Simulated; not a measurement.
Single-point calculation, with input and output: HfGa₁₅O₂₄ (part 1 of 2)

HfGa₁₅O₂₄ (defect cell, 40 atoms in the cell), computed with DFT PBE, scalar-relativistic, plane waves, PAW, spin-polarised.

The structure derives from an entry of the Crystallography Open Database.

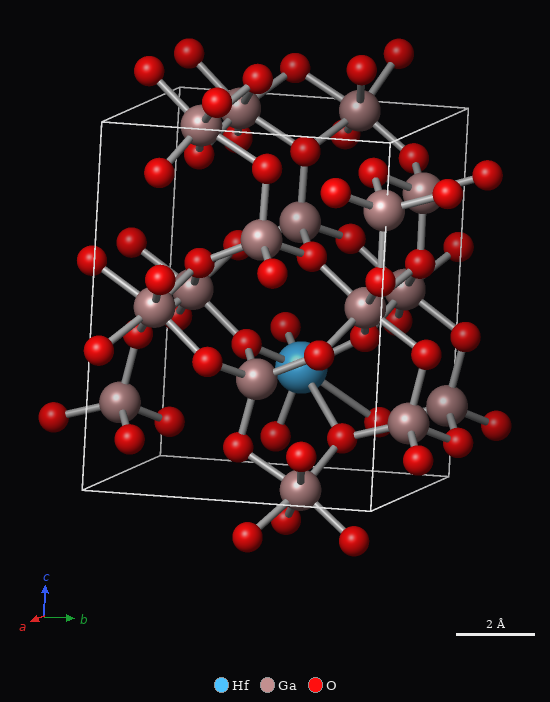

**Figure 1.** The structure as given in the input (ball-and-stick view of the cell of the calculation, seen slightly off an axis; bonded neighbours outside the cell are drawn too).

## Input file
```yaml
crystal:
  lattice:
    - [0.0, -6.0742, -1.0e-06]
    - [4.721011, 1.51855, 5.630009]
    - [-7.492989, 1.51855, 5.630009]
  atoms:
    - { symbol: Hf, position: [0.2063304191, 0.5252372867, 0.2885580202] }
    - { symbol: Ga, position: [0.4512857522, 0.9793574662, 0.8108086448] }
    - { symbol: Ga, position: [0.7032208292, 0.5043457969, 0.3023804042] }
    - { symbol: Ga, position: [0.9438089258, 0.97702212, 0.8100646544] }
    - { symbol: Ga, position: [0.0472296433, -0.0065461114, 0.196134612] }
    - { symbol: Ga, position: [0.3035860042, 0.5199831703, 0.6923086409] }
    - { symbol: Ga, position: [0.5458841635, -0.0051761166, 0.1955019934] }
    - { symbol: Ga, position: [0.8012245946, 0.5209082608, 0.6910126172] }
    - { symbol: Ga, position: [0.0817478368, 0.8354437877, 0.5062038242] }
    - { symbol: Ga, position: [0.3218120895, 0.2972363659, 0.9897763832] }
    - { symbol: Ga, position: [0.5895216096, 0.8359713042, 0.504774761] }
    - { symbol: Ga, position: [0.8213372555, 0.2977604827, 0.9903673812] }
    - { symbol: Ga, position: [0.1641620214, 0.6689093509, -0.0098635504] }
    - { symbol: Ga, position: [0.4242242245, 0.1929976499, 0.5026851085] }
    - { symbol: Ga, position: [0.6681716257, 0.6664142163, 0.0075936847] }
    - { symbol: Ga, position: [0.9247594323, 0.196121108, 0.5017124727] }
    - { symbol: O, position: [0.0216802055, 0.2139232474, 0.8757976305] }
    - { symbol: O, position: [0.5245570245, 0.2169049653, 0.8797352683] }
    - { symbol: O, position: [0.2884435183, 0.7609471338, 0.3927313194] }
    - { symbol: O, position: [0.7817426469, 0.7360548671, 0.3874037794] }
    - { symbol: O, position: [0.224922036, 0.2900548063, 0.6088415588] }
    - { symbol: O, position: [0.7248745284, 0.2909972882, 0.6078258759] }
    - { symbol: O, position: [0.4563743761, 0.7450603426, 0.1321504573] }
    - { symbol: O, position: [0.9802626149, 0.7450056466, 0.1314658936] }
    - { symbol: O, position: [0.1286100755, 0.4283817784, 0.0886911311] }
    - { symbol: O, position: [0.3960369405, 0.9660769117, 0.6135436246] }
    - { symbol: O, position: [0.6356274135, 0.4348807026, 0.1072247954] }
    - { symbol: O, position: [0.8926211031, 0.9633749233, 0.6111221571] }
    - { symbol: O, position: [0.1113932605, 0.0614918456, 0.3931202672] }
    - { symbol: O, position: [0.361215699, 0.5404629182, 0.8907042871] }
    - { symbol: O, position: [0.6167011306, 0.0625390851, 0.3924962513] }
    - { symbol: O, position: [0.8543446584, 0.5410380605, 0.8898173597] }
    - { symbol: O, position: [0.0665689968, 0.6346832427, 0.6308493315] }
    - { symbol: O, position: [0.5647252838, 0.6357197184, 0.6293350301] }
    - { symbol: O, position: [0.3067905276, 0.1065973743, 0.1265802748] }
    - { symbol: O, position: [0.8070575049, 0.1036875279, 0.1257886337] }
    - { symbol: O, position: [0.1871469238, 0.8704343839, 0.8743152931] }
    - { symbol: O, position: [0.6866129763, 0.8655144748, 0.8816153406] }
    - { symbol: O, position: [0.4383559395, 0.3928175372, 0.3664134381] }
    - { symbol: O, position: [0.9453796725, 0.3944753718, 0.3658660864] }
magnetization:
  spin_polarized: true
basis:
  ecutwfc: 420
  fft_grid_basis: typed
kpoints:
  mp_grid: { grid: [2, 2, 1] }
hamiltonian:
  xc: pbe
  pseudopotentials: { kind: paw }
scf:
  occupations: { method: gaussian, width: 0.05 }
  n_extra_bands: 15
output:
  forces: true
  stress: false
  eigenvalues: true
  bader: false
  write_density: false
  volumetric_format: npy
  populations: true
  band_densities:
    - { e_range: [-0.25, 0.25] }
    - { e_range: [-1.2, 0.0] }
    - { e_range: [0.0, 1.2] }
  dos:
    e_range: [-30, 8]
    de: 0.02
    method: { smearing: { sigma: 0.03, scheme: gaussian } }
    projected: { site_lists: { Ga: [Ga], Hf: [Hf], O: [O] } }
checkpoint:
  read: start.run
  write: ck
  compress: false
  write_wavefunctions: false
  write_every: 100000
```

Machine: 4 threads of Intel Xeon @ 2.50GHz (Skylake/Cascade Lake), 32 GiB of memory available, shared host.

Launch command:
```bash
dft run input.yaml --threads 4 --pin off --max-ram 10240MiB --backend cpu --events-out ev --progress --plain --runs-dir out
```

## Log
```
Warning: checkpoint.read: spin seed differs: saved 25d818f4829c…, current 742932df1470…; the loaded state replaces the seed-built initial guess (but the starting_ns of a DFT+U solve that opens without the state's occupation matrices), so the run may converge into the producing seed's basin, or, where the symmetry group that follows from this deck's starting moments and starting_ns does not hold the saved magnetisation, lose that magnetisation at its first build. Where atoms have moved since the state was saved, this difference can also decide whether moments are moved with them. A self-consistent run of this deck without the state starts from its starting moments and, under a DFT+U term, its starting_ns
scf.n_extra_bands = 15 over 183 filled bands (N_el = 365.0): the run solves 198 bands
Engine: dft, x86_64-unknown-linux-gnu
Pseudopotentials: kind: paw
Pseudopotential: Hf, paw, valence charge 26, recommended cutoff 420 eV (normal), Hf.paw
Pseudopotential: Ga, paw, valence charge 13, recommended cutoff 420 eV (normal), Ga.paw
Pseudopotential: O, paw, valence charge 6, recommended cutoff 420 eV (normal), O.paw
Functional definition: PBE
  parameter kappa = 0.804
  parameter beta = 0.06672455060314922
  exchange = pbe_x(kappa = kappa, mu = beta*pi^2/3)
  correlation = pbe_c(beta = beta)
Crystal: 40 atoms, lattice volume = 417.692 Å³
Basis set: ecut = 420 eV, 8183 PW (Γ), exchange–correlation on 90×108×128 points (8 copies of the dense FFT grid, shifted against one another)
Bands: 198, of which v1, the nominal top of the filled ones, is band 183 counted from 1 (182 counted from 0)
Symmetry: 1 space group operations
Space group: P1 (ITA 1), of the structure as read, at distance tolerance 7.5e-5 Å
k-points: 4
Non-local potential: Hf, projectors of the file, l = 0: 3, l = 1: 2, l = 2: 2, l = 3: 3
Non-local potential: Ga, projectors of the file, l = 0: 2, l = 1: 2, l = 2: 3, l = 3: 1
Non-local potential: O, projectors of the file, l = 0: 2, l = 1: 2, l = 2: 1
PAW form: soft (Blöchl's): semilocal exchange-correlation on the pseudo side does not see the compensation charge
PAW one-centre angular grid: Hf, 590 points (default); XC on 64 Gauss nodes
PAW one-centre angular grid: Ga, 590 points (default); XC on 64 Gauss nodes
PAW one-centre angular grid: O, 110 points (default); XC on 64 Gauss nodes
Initial density: read from a saved state, or passed on in memory by an earlier SCF of this step, an earlier step, the calling program or the single point that the run made first
Stability of the state it starts from, as read at its close in the collinear treatment: not read negative (Ritz values of 1 − χ₀K, real part plus size of imaginary part, from 0.96 to 1.0, by its mixing steps under no symmetry); its run was given moments
Initial wavefunctions: pseudopotential atomic-orbital guess
Functional: x = pbe(κ = 0.804, μ = 0.2195149727645171), c = pbe(β = 0.06672455060314922)
iter 1 solved again at ethr=5.71e-8 eV; its pass at ethr=3.10e-3 eV (dr2=2.08e-4 eV) is discarded
SCF iter   1: F=—  HF=-86099.773168 eV  |F-HF|=—  |Δ(HF+E_count)|=         —  Δρ=1.32e-6 (↑1.32e-6 ↓1.30e-6)  dr2=2.80e-8  dr2_m=5.48e-11  M=0.000 μB ∫|m|=0.000 μB  β_m=0.30  ethr=5.71e-8  ⟨swp⟩=3.8  Hψ=10386  notcnv=0
eigensolver tolerance schedule: the retry pair's looser diagonalisation over-reported the residual by 7428.98 of it (diagonalisation noise at 0.16 of the residual, at the tolerance the schedule requests for it); recorded, not acted on — ethr = c·dr2/N_el stays at c = 1.0e-1
preconditioner: auto → Resta (q_TF=auto, 2.668 Å⁻¹)  ε∞=5.9  [insulator: Δε(μ)=0.267 eV  Ē_g=15.654 eV  σ=0.050 eV  W_gap=1.00  n_scr=134 (ndim 8)  ℏωp=34.6 eV  f_vac=0.012  D(μ)=0.01/eV (n_scr^D=0)  ε∞_Penn≈5.9]
spin=Collinear: Resta preconditioning applied to the charge; magnetization (m = ρ↑ − ρ↓) channel mixes plain (no charge-response kernel on spin).
SCF iter   2: F=—  HF=-86099.772976 eV  |F-HF|=—  |Δ(HF+E_count)|=   1.92e-4  Δρ=1.10e-6 (↑1.10e-6 ↓1.10e-6)  dr2=2.09e-8  dr2_m=2.95e-11  M=0.000 μB ∫|m|=0.000 μB  β_m=0.47  ethr=7.68e-12  ⟨swp⟩=7.0  Hψ=6544  notcnv=0
SCF iter   3: F=-86099.772976 eV  HF=-86099.772976 eV  |F-HF|=5.38e-9  |Δ(HF+E_count)|=   1.30e-8  Δρ=6.37e-7 (↑6.37e-7 ↓6.33e-7)  dr2=7.93e-9  dr2_m=5.50e-12  M=0.000 μB ∫|m|=0.000 μB  ethr=5.74e-12  ⟨swp⟩=1.0  Hψ=4576  notcnv=0
SCF 1 converged in 3 iterations: F = -86099.772976 eV  dr2 = 7.93e-9
  greatest PAW one-centre occupation: 0.999 electrons in one spin orbital (limit 2), on the Hf atom at site 0 (counted from 0), in its partial waves of l = 0
NSCF: frozen V_eff on 4 k-points
SCF converged after 3 iterations
Magnetization: 0.0000 μB (182.5000 up, 182.5000 down)
Absolute magnetization: 0.0000 μB (∫|ρ↑−ρ↓|, with the PAW one-centre terms)
Spin contamination: 0.0000 ħ² per cell (⟨S²⟩ above its minimum at these occupations)
Per-site moments (μB) at R_I (Å): [(7.242139187259821e-8, 0.8011771463226135), (-4.847376463364225e-9, 0.7542797355637122), (-4.982492153930437e-9, 0.7593280849237365), (-4.894440744066567e-9, 0.7487696053615819), (-8.555397511793416e-9, 0.7667768358308057), (-1.7929480893036929e-9, 0.7521594198627349), (-8.239385276578433e-9, 0.7662741154834741), (-1.8073264175024464e-9, 0.7517161186466613), (1.8268294865846498e-9, 0.796157559512892), (-3.6193130888958238e-9, 0.7890805698268178), (1.4831768274842739e-9, 0.7947938757966204), (-3.5381634615118635e-9, 0.7878833033210292), (-1.5537591091399396e-9, 0.7763962635590329), (-1.1035325831680396e-8, 0.7953066766189355), (-7.195674632891633e-9, 0.7954505550421094), (-9.130003154314751e-9, 0.794470941690412), (4.739622495884148e-8, 0.7487696053615819), (3.348470777625965e-8, 0.7542797355637122), (-2.063222561577267e-7, 0.796775638202765), (-2.058688047552801e-8, 0.7593280849237365), (3.051003238394861e-8, 0.7521594198627349), (3.6708430418436776e-8, 0.7517161186466613), (4.778667704169953e-8, 0.783587409189814), (4.1659965275160144e-8, 0.781163496488574), (-1.9392864204396902e-7, 0.8118514775644233), (1.0656312692933968e-8, 0.761589276720832), (4.696638338241551e-8, 0.7724207803820092), (-2.0824191377943554e-9, 0.7680528125902932), (5.471462889525644e-8, 0.7783090004106147), (7.602381515664462e-9, 0.766251441820666), (5.443567402218845e-8, 0.7782027838879257), (6.099234805416427e-9, 0.7677755052856463), (-1.2813148924073796e-8, 0.7612736956020594), (-1.1105186359043192e-8, 0.7598724325601383), (1.6060451327708333e-8, 0.7662741154834741), (8.649848445023106e-9, 0.7666450878553333), (-3.6181476277465565e-8, 0.7609807903272624), (-2.1233054607731515e-8, 0.7643734053803674), (-6.501142952603144e-8, 0.7657065984516708), (-9.317787471404689e-8, 0.7642735585208176)]
Free energy (F): -86099.772976 eV
Harris-Foulkes:  -86099.772976 eV  (|F-HF|=5.38e-9)
Internal energy: -86099.772965 eV  (E = F + TS)
E sigma→0 (E₀):  -86099.772971 eV
Entropy (-TS):   -0.000011 eV (-0.000 meV/atom)
Fermi energy:    12.988997 eV
--- Per-component energies (eV) ---
  E_band       = -300.687335
  E_kinetic    = 6407.862996
  E_local      = -40289.009756  (includes V_loc(G=0)·N_el)
  E_nonlocal   = 6405.837976
  E_hartree    = 18196.754884
  E_xc         = -3092.779765
  E_vxc        = -3384.024801  (∫ρ·V_xc dr)
  E_paw        = -40693.901977  (= ΣΔE_a)
  E_vpaw       = -5834.915580  (= ΣTr[D̂ρ^β])
  E_aug_tail   = 0.057377  (compensation charges beyond the density's cutoff)
  E_ewald      = -33034.594701
  E_smearing   = -0.000011  (= −TS)
  E_closure    = -0.000000  (closes the sum)
  Σ components = -86099.772976   (vs F -86099.772976, Δ=0.00e0)
--- Forces (eV/Å), atoms counted from 1 ---
  atom   1  Hf     0.03607279    -0.01070042    -0.01236658
  atom   2  Ga    -0.00548897    -0.00192558     0.00409529
  atom   3  Ga    -0.00499736     0.00147483    -0.01347845
  atom   4  Ga    -0.01214714     0.00549683     0.00070458
  atom   5  Ga     0.00353362     0.00141073    -0.00850949
  atom   6  Ga     0.01070578    -0.00091350    -0.00914523
  atom   7  Ga     0.00349622    -0.00611479     0.00287327
  atom   8  Ga     0.01121282    -0.00304817    -0.01588528
  atom   9  Ga     0.00092419     0.00923296    -0.00886080
  atom  10  Ga    -0.01031052    -0.00293244     0.00939109
  atom  11  Ga     0.00360924    -0.00773692    -0.00551708
  atom  12  Ga    -0.00897938     0.00242495     0.01544408
  atom  13  Ga    -0.00019694    -0.00356586    -0.00914061
  atom  14  Ga     0.02306612    -0.00785145    -0.00730413
  atom  15  Ga    -0.01206719     0.00117911     0.01093761
  atom  16  Ga     0.01646746     0.00499617    -0.00597926
  atom  17  O      0.00047613    -0.00165797     0.01589031
  atom  18  O     -0.00036635     0.00123698     0.00708055
  atom  19  O      0.00271118     0.00504886     0.00533091
  atom  20  O     -0.00372692     0.00062535     0.01482814
  atom  21  O     -0.00765712     0.00196784     0.00046309
  atom  22  O      0.00015453    -0.00119523     0.00773053
  atom  23  O      0.00673262     0.00460504     0.01569157
  atom  24  O      0.00986132    -0.00151310     0.01560678
  atom  25  O      0.00115710     0.00003915    -0.02016557
  atom  26  O     -0.00220952     0.00179086    -0.00990168
  atom  27  O      0.01436385     0.00421108    -0.00797332
  atom  28  O     -0.00507861    -0.00659858    -0.00310775
  atom  29  O      0.00281501    -0.00050713     0.00911106
  atom  30  O     -0.00421184     0.00618068     0.00142013
  atom  31  O      0.00862651     0.00177657    -0.00418659
  atom  32  O     -0.00179840    -0.00147128     0.00358386
  atom  33  O      0.00360953    -0.00108597     0.00319419
  atom  34  O      0.00196014     0.00124718     0.00082751
  atom  35  O     -0.00669495    -0.00100599     0.00271387
  atom  36  O     -0.01469952     0.00204397     0.00615981
  atom  37  O     -0.00496403     0.00397211    -0.00154244
  atom  38  O     -0.00349786    -0.00396489    -0.00547996
  atom  39  O     -0.02377502    -0.02494520    -0.00394529
  atom  40  O     -0.02864669     0.02777285    -0.00057179
  max |Σ_I F_I| component: 4.19e-5 eV/Å
--- Band table (eV; the first three rows and the last of 8) ---
```

The run behind this (40 atoms in its input, 3 SCF iterations) took 96 s of wall time on 4 threads of Intel Xeon Platinum 8259CL (Skylake/Cascade Lake). The machine was shared, so the time is rough. The program was a development build.
